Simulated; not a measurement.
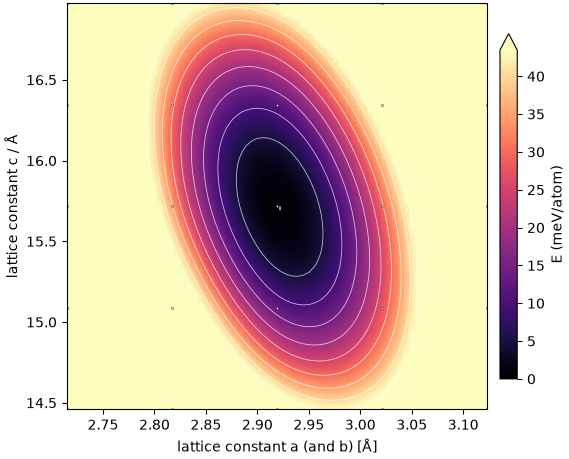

NaCoO2 (R-3m, No. 166; 4 atoms in the cell). The energy is mapped over the lattice constants a and c of the conventional cell. Coordinates scanned: (1) lattice constant a (and b); (2) lattice constant c. Nothing is relaxed (fractional coordinates fixed). The scan uses a 5 × 5 grid. Energies: meV/atom, counted from the lowest grid point. These are results of DFT PBE+U, scalar-relativistic, plane waves, PAW, not measurements. Settings: cutoff 520 eV, k-mesh 12×12×12, cold smearing 0.311 eV, U_eff Co 3.32 eV, no spin polarisation.

The picture shows a smooth colour map with a few white contour lines, dots at the grid points, one colour for all values above the top of the scale. Between grid points the surface is interpolated.

> Estimate the position of the minimum and the force constants in these coordinates.

The interpolated minimum is at lattice constant a (and b) ≈ 2.919 Å, lattice constant c ≈ 15.72 Å. The curvatures there are about 25 eV/Å² and 0.25 eV/Å², with a cross term of about 0.97 eV/Å² (per cell of 4 atoms). Round the minimum the valley is somewhat tilted: raising lattice constant a (and b) shifts the best value of lattice constant c downwards (coupling k₁₂/√(k₁₁k₂₂) about 0.4).

Run time: the run behind this (4 atoms in its input) took 12 min of wall time on one thread of Intel Xeon Platinum 8259CL (Skylake/Cascade Lake). Command: `dft run input.yaml --threads 1 --pin off --max-ram 2048MiB --backend cpu --events-out ev --progress --plain --runs-dir out`. The host was shared, and the program was a development build.
